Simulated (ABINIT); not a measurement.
# Phonon bands calculation of LuSb (part 1 of 4)

System: LuSb (Fm-3m, 2 atoms in the cell).
Method: Kohn-Sham DFT of a periodic cell, LDA, JTH PAW LDA v2.0, no spin polarisation (ABINIT 10.8.3).

The structure derives from a Materials Project entry.

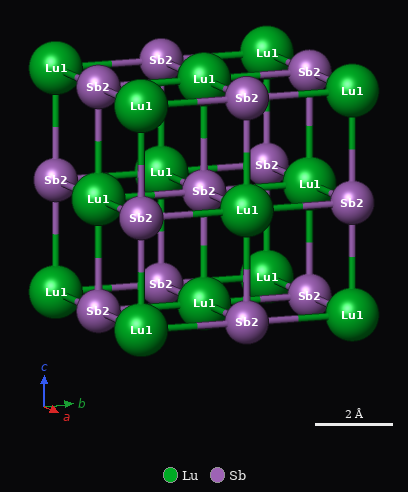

The structure (ball-and-stick view of the cell 4 times as large as that of the calculation, set on its symmetry axes, seen slightly off an axis; atoms are numbered from 1 in the order of the input). An atom can appear more than once, as a periodic image.

## Input
```
# Datasets
ndtset 4

# Pseudopotentials
pp_dirpath "./"
pseudos "Lu.LDA_PW-JTH.xml, Sb.LDA_PW-JTH.xml"

# Structure
acell 4.1911283541 4.1911283541 4.1911283541 Angstrom
rprim
     0.0000000000     0.7071067812     0.7071067812
     0.7071067812     0.0000000000     0.7071067812
     0.7071067812     0.7071067812     0.0000000000
ntypat 2
znucl 71 51
natom 2
typat 1 2
chkprim 0
chksymtnons 0
tolsym 1.0e-6
xred
            0.0            0.0            0.0
            1/2            1/2            1/2

# Plane-wave basis
ecut 625.861884 eV
pawecutdg 45.0
ecutsm 0.5

# k points
ngkpt 4 4 4
nshiftk 4
shiftk
     0.5000000000     0.5000000000     0.5000000000
     0.5000000000     0.0000000000     0.0000000000
     0.0000000000     0.5000000000     0.0000000000
     0.0000000000     0.0000000000     0.5000000000

# Exchange and correlation
ixc 7

# Bands and occupations
nband 28
occopt 3
tsmear 0.05 eV

# SCF cycle
nstep 80

# Output
prteig 0
prtebands 0
prtwf 0
prtden 0
prtpot 0

# Dataset 1: ground state
kptopt1 1
tolvrs1 1.0e-11
prtwf1 1
tolwfr1 1.0e-14
nbdbuf1 4
nline1 6

# Dataset 2: response at q = 0 to atomic displacements
rfphon2 1
rfatpol2 1 2
rfdir2 1 1 1
getwfk2 1
kptopt2 2
nqpt2 1
qpt2 0.0 0.0 0.0
tolvrs2 1.0e-8

# Dataset 3: atomic displacements at q = 0.5 0.0 0.0
rfphon3 1
rfatpol3 1 2
rfdir3 1 1 1
getwfk3 1
kptopt3 3
nqpt3 1
qpt3 1/2 0.0 0.0
tolvrs3 1.0e-8

# Dataset 4: atomic displacements at q = 0.5 0.5 0.0
rfphon4 1
rfatpol4 1 2
rfdir4 1 1 1
getwfk4 1
kptopt4 3
nqpt4 1
qpt4 1/2 1/2 0.0
tolvrs4 1.0e-8
```

## File mrgddb.in
```
merged_DDB
LuSb
4
runo_DS1_DDB
runo_DS2_DDB
runo_DS3_DDB
runo_DS4_DDB
```

## File anaddb.abi
```
ddb_filepath "merged_DDB"
output_file "anaddb.abo"
outdata_prefix "ana"
asr 1
chneut 0
dipdip 0
dieflag 0
enunit 0
ifcflag 1
brav 1
ngqpt 2 2 2
nqshft 1
q1shft 0.0 0.0 0.0
nqpath 10
ndivsm 6
qpath
     0.0000000000     0.0000000000     0.0000000000
     0.5000000000     0.0000000000     0.5000000000
     0.5000000000     0.2500000000     0.7500000000
     0.3750000000     0.3750000000     0.7500000000
     0.0000000000     0.0000000000     0.0000000000
     0.5000000000     0.5000000000     0.5000000000
     0.6250000000     0.2500000000     0.6250000000
     0.5000000000     0.2500000000     0.7500000000
     0.5000000000     0.5000000000     0.5000000000
     0.3750000000     0.3750000000     0.7500000000
prtdos 2
ng2qpt 20 20 20
dosdeltae 2.0e-5
```

Machine: 4 threads of Arm Neoverse V2, 24 GiB of memory available, shared host.

Run as:
```bash
mpirun --bind-to none -np 4 abinit run.abi > log 2>&1
mrgddb < mrgddb.in > mrgddb.log 2>&1
anaddb anaddb.abi > anaddb.log 2>&1
```

## The program's output
```
.Version 10.8.3 of ABINIT
 DATASET    1 : space group Fm -3 m (#225); Bravais cF (face-center cubic)
================================================================================
 Values of the parameters that define the memory need for DATASET  1.
     intxc =       0    ionmov =       0      iscf =      17    lmnmax =      32
     lnmax =       8     mgfft =      36  mpssoang =       4    mqgrid =    3001
     natom =       2  nloc_mem =       2    nspden =       1   nspinor =       1
    nsppol =       1      nsym =      48    n1xccc =       1    ntypat =       2
    occopt =       3   xclevel =       1
       mpw =        1868          nfft =       46656          nkpt =          10
Pmy_natom=         1
 PAW method is used; the additional fine FFT grid is defined by:
   mgfftf=        48    nfftf =    110592
================================================================================
================================================================================

 DATASET    2 : space group Fm -3 m (#225); Bravais cF (face-center cubic)
================================================================================
 Values of the parameters that define the memory need for DATASET  2 (RF).
     intxc =       0      iscf =       7    lmnmax =      32     lnmax =       8
     mgfft =      36  mpssoang =       4    mqgrid =    3001     natom =       2
  nloc_mem =       2    nspden =       1   nspinor =       1    nsppol =       1
      nsym =      48    n1xccc =       1    ntypat =       2    occopt =       3
   xclevel =       1
      nfft =       46656          nkpt =         128
Pmy_natom=         1
================================================================================
================================================================================

 DATASET    3 : space group Fm -3 m (#225); Bravais cF (face-center cubic)
================================================================================
 Values of the parameters that define the memory need for DATASET  3 (RF).
     intxc =       0      iscf =       7    lmnmax =      32     lnmax =       8
     mgfft =      36  mpssoang =       4    mqgrid =    3001     natom =       2
  nloc_mem =       2    nspden =       1   nspinor =       1    nsppol =       1
      nsym =      48    n1xccc =       1    ntypat =       2    occopt =       3
   xclevel =       1
      nfft =       46656          nkpt =         256
Pmy_natom=         1
================================================================================
================================================================================

 DATASET    4 : space group Fm -3 m (#225); Bravais cF (face-center cubic)
================================================================================
 Values of the parameters that define the memory need for DATASET  4 (RF).
     intxc =       0      iscf =       7    lmnmax =      32     lnmax =       8
     mgfft =      36  mpssoang =       4    mqgrid =    3001     natom =       2
  nloc_mem =       2    nspden =       1   nspinor =       1    nsppol =       1
      nsym =      48    n1xccc =       1    ntypat =       2    occopt =       3
   xclevel =       1
      nfft =       46656          nkpt =         256
Pmy_natom=         1
================================================================================
================================================================================

--------------------------------------------------------------------------------
------------- Echo of variables that govern the present computation ------------
--------------------------------------------------------------------------------
 -outvars: echo values of preprocessed input variables --------
            acell      7.9200847478E+00  7.9200847478E+00  7.9200847478E+00 Bohr
              amu      1.74967000E+02  1.21753000E+02
          chkprim           0
      chksymtnons           0
             ecut      2.30000000E+01 Hartree
           ecutsm      5.00000000E-01 Hartree
           getwfk1          0
           getwfk2          1
           getwfk3          1
           getwfk4          1
             iscf1         17
             iscf2          7
             iscf3          7
             iscf4          7
              ixc           7
           jdtset        1    2    3    4
                       outvar_i_n : Printing only first  50 k-points.
           kptopt1          1
           kptopt2          2
           kptopt3          3
           kptopt4          3
         kptrlatt        4   -4    4     -4    4    4     -4   -4    4
          kptrlen      4.48027651E+01
            natom           2
            nband1         28
            nband2         28
            nband3         28
            nband4         28
           nbdbuf1          4
           nbdbuf2          2
           nbdbuf3          2
           nbdbuf4          2
           ndtset           4
            ngfft          36      36      36
          ngfftdg1         48      48      48
          ngfftdg2         48      48      48
          ngfftdg3         50      50      50
          ngfftdg4         50      50      50
             nkpt1         10
             nkpt2        128
             nkpt3        256
             nkpt4        256
            nline1          6
            nline2          4
            nline3          4
            nline4          4
             nqpt1          0
             nqpt2          1
             nqpt3          1
             nqpt4          1
            nstep          80
             nsym          48
           ntypat           2
                       prtocc : prtvol=0, do not print more k-points.
                       prtocc : prtvol=0, do not print more k-points.
                       prtocc : prtvol=0, do not print more k-points.
           occopt           3
        optdriver1          0
        optdriver2          1
        optdriver3          1
        optdriver4          1
        pawecutdg      4.50000000E+01 Hartree
           prtden           0
        prtebands           0
           prteig           0
            prtwf1          1
            prtwf2          0
            prtwf3          0
            prtwf4          0
              qpt1     0.00000000E+00  0.00000000E+00  0.00000000E+00
              qpt2     0.00000000E+00  0.00000000E+00  0.00000000E+00
              qpt3     5.00000000E-01  0.00000000E+00  0.00000000E+00
              qpt4     5.00000000E-01  5.00000000E-01  0.00000000E+00
           rfphon1          0
           rfphon2          1
           rfphon3          1
           rfphon4          1
            rprim      0.0000000000E+00  7.0710678120E-01  7.0710678120E-01
                       7.0710678120E-01  0.0000000000E+00  7.0710678120E-01
                       7.0710678120E-01  7.0710678120E-01  0.0000000000E+00
           shiftk      5.00000000E-01  5.00000000E-01  5.00000000E-01
          spgroup         225
           tolsym      1.00000000E-06
           tolvrs1     1.00000000E-11
           tolvrs2     1.00000000E-08
           tolvrs3     1.00000000E-08
           tolvrs4     1.00000000E-08
           tolwfr1     1.00000000E-14
           tolwfr2     0.00000000E+00
           tolwfr3     0.00000000E+00
           tolwfr4     0.00000000E+00
           tsmear      1.83746611E-03 Hartree
            typat      1  2
           useylm           1
                       outvars : Printing only first  50 k-points.
           xangst      0.0000000000E+00  0.0000000000E+00  0.0000000000E+00
                       2.9635752801E+00  2.9635752801E+00  2.9635752801E+00
            xcart      0.0000000000E+00  0.0000000000E+00  0.0000000000E+00
                       5.6003456328E+00  5.6003456328E+00  5.6003456328E+00
             xred      0.0000000000E+00  0.0000000000E+00  0.0000000000E+00
                       5.0000000000E-01  5.0000000000E-01  5.0000000000E-01
            znucl       71.00000   51.00000

================================================================================

 chkinp: Checking input parameters for consistency, jdtset=   1.

 chkinp: Checking input parameters for consistency, jdtset=   2.

 chkinp: Checking input parameters for consistency, jdtset=   3.

 chkinp: Checking input parameters for consistency, jdtset=   4.

================================================================================
== DATASET  1 ==================================================================

--- !DatasetInfo
iteration_state: {dtset: 1, }
dimensions: {natom: 2, nkpt: 10, mband: 28, nsppol: 1, nspinor: 1, nspden: 1, mpw: 1868, }
cutoff_energies: {ecut:  23.0, pawecutdg:  45.0, }
electrons: {nelect:   4.00000000E+01, charge:   0.00000000E+00, occopt:   3.00000000E+00, tsmear:   1.83746611E-03, }
meta: {optdriver: 0, ionmov: 0, optcell: 0, iscf: 17, paral_kgb: 0, }
...

 Exchange-correlation functional for the present dataset will be:
  LDA: Perdew-Wang 92 LSD fit to Ceperley-Alder data - ixc=7
  J.P.Perdew and Y.Wang, PRB 45, 13244 (1992)

 Real(R)+Recip(G) space primitive vectors, cartesian coordinates (Bohr,Bohr^-1):
 R(1)=  0.0000000  5.6003456  5.6003456  G(1)= -0.0892802  0.0892802  0.0892802
 R(2)=  5.6003456  0.0000000  5.6003456  G(2)=  0.0892802 -0.0892802  0.0892802
 R(3)=  5.6003456  5.6003456  0.0000000  G(3)=  0.0892802  0.0892802 -0.0892802
 Unit cell volume ucvol=  3.5129704E+02 bohr^3
 Angles (23,13,12)=  6.00000000E+01  6.00000000E+01  6.00000000E+01 degrees

 Coarse grid specifications (used for wave-functions):

 getcut: wavevector=  0.0000  0.0000  0.0000  ngfft=  36  36  36
         ecut(hartree)=     23.000   => boxcut(ratio)=   2.10544

 Fine grid specifications (used for densities):

 getcut: wavevector=  0.0000  0.0000  0.0000  ngfft=  48  48  48
         ecut(hartree)=     45.000   => boxcut(ratio)=   2.00697

--- Pseudopotential description ------------------------------------------------
- pspini: atom type   1  psp file is ./Lu.LDA_PW-JTH.xml
 Pseudopotential format is: paw10
 basis_size (lnmax)=  8 (lmn_size= 32), orbitals=   0   0   1   1   2   2   3   3
 Spheres core radius: rc_sph= 2.50723334
 Shapefunction is SIN type: shapef(r)=[sin(pi*r/rshp)/(pi*r/rshp)]**2
 Radius for shape functions =  2.31030136
 Compensation charge density is not taken into account in XC energy/potential

- pspini: atom type   2  psp file is ./Sb.LDA_PW-JTH.xml
 Pseudopotential format is: paw10
 basis_size (lnmax)=  6 (lmn_size= 18), orbitals=   0   0   1   1   2   2
 Spheres core radius: rc_sph= 2.40089151
 Shapefunction is BESSEL type: shapef(r,l)=aa(1,l)*jl(q(1,l)*r)+aa(2,l)*jl(q(2,l)*r)
 Radius for shape functions =  2.00542650
 Compensation charge density is not taken into account in XC energy/potential

   3.90509882E+03                                ecore*ucvol(ha*bohr**3)
--------------------------------------------------------------------------------

================================================================================

--- !BeginCycle
iteration_state: {dtset: 1, }
solver: {iscf: 17, nstep: 80, nline: 6, wfoptalg: 10, }
tolerances: {tolwfr: 1.00E-14, tolvrs: 1.00E-11, }
...

     iter   Etot(hartree)      deltaE(h)  residm     nres2
 ETOT  1  -356.09631203584    -3.561E+02 1.367E+01 9.583E+00
 ETOT  2  -361.49804519958    -5.402E+00 3.843E-01 4.039E+02
 ETOT  3  -361.30347732869     1.946E-01 1.262E-01 1.128E+02
 ETOT  4  -361.16971502341     1.338E-01 1.021E-01 3.392E+01
 ETOT  5  -361.04665960796     1.231E-01 1.847E-01 5.544E+00
 ETOT  6  -361.03463878105     1.202E-02 9.017E-03 3.941E+00
 ETOT  7  -361.00961278334     2.503E-02 6.769E-02 1.678E+00
 ETOT  8  -361.00317805719     6.435E-03 1.468E-02 9.409E-01
 ETOT  9  -361.00026540899     2.913E-03 6.730E-03 5.167E-01
 ETOT 10  -360.99997966942     2.857E-04 1.611E-04 4.261E-01
 ETOT 11  -360.99689657560     3.083E-03 1.539E-01 1.308E-01
 ETOT 12  -360.99573962379     1.157E-03 3.896E-03 1.051E-02
 ETOT 13  -360.99584099392    -1.014E-04 1.237E-04 3.946E-03
 ETOT 14  -360.99587031474    -2.932E-05 3.843E-06 3.073E-03
 ETOT 15  -360.99586351621     6.799E-06 6.158E-06 1.897E-03
 ETOT 16  -360.99585353355     9.983E-06 3.986E-05 4.858E-04
 ETOT 17  -360.99585404450    -5.110E-07 2.291E-07 3.515E-04
 ETOT 18  -360.99585170903     2.335E-06 1.311E-05 3.736E-05
 ETOT 19  -360.99585195595    -2.469E-07 1.142E-07 5.010E-06
 ETOT 20  -360.99585201046    -5.451E-08 2.072E-07 6.792E-06
 ETOT 21  -360.99585194798     6.248E-08 4.855E-09 1.449E-06
 ETOT 22  -360.99585193229     1.569E-08 5.880E-09 1.425E-07
 ETOT 23  -360.99585193222     6.736E-11 8.771E-09 6.693E-08
 ETOT 24  -360.99585193243    -2.106E-10 2.888E-10 2.548E-08
 ETOT 25  -360.99585193239     4.184E-11 4.087E-10 8.678E-09
 ETOT 26  -360.99585193236     2.933E-11 3.905E-11 2.290E-09
 ETOT 27  -360.99585193236     6.651E-12 2.828E-11 2.432E-09
 ETOT 28  -360.99585193234     1.472E-11 5.463E-11 1.238E-11
 ETOT 29  -360.99585193234    -3.752E-12 4.798E-14 1.908E-11
 ETOT 30  -360.99585193235    -1.762E-12 1.294E-14 6.140E-12
 ETOT 31  -360.99585193235     1.307E-12 9.374E-15 4.976E-12

 At SCF step   31  max residual=  9.37E-15 < tolwfr=  1.00E-14 AND nres2   =  4.98E-12 < tolvrs=  1.00E-11 =>converged.

 Cartesian components of stress tensor (hartree/bohr^3)
  sigma(1 1)= -1.02376914E-05  sigma(3 2)=  0.00000000E+00
  sigma(2 2)= -1.02376914E-05  sigma(3 1)=  0.00000000E+00
  sigma(3 3)= -1.02376914E-05  sigma(2 1)=  0.00000000E+00
```

The ABINIT run behind this took 17 min of wall time on 4 MPI ranks of Arm Neoverse V2. The machine was shared, so the time is rough.
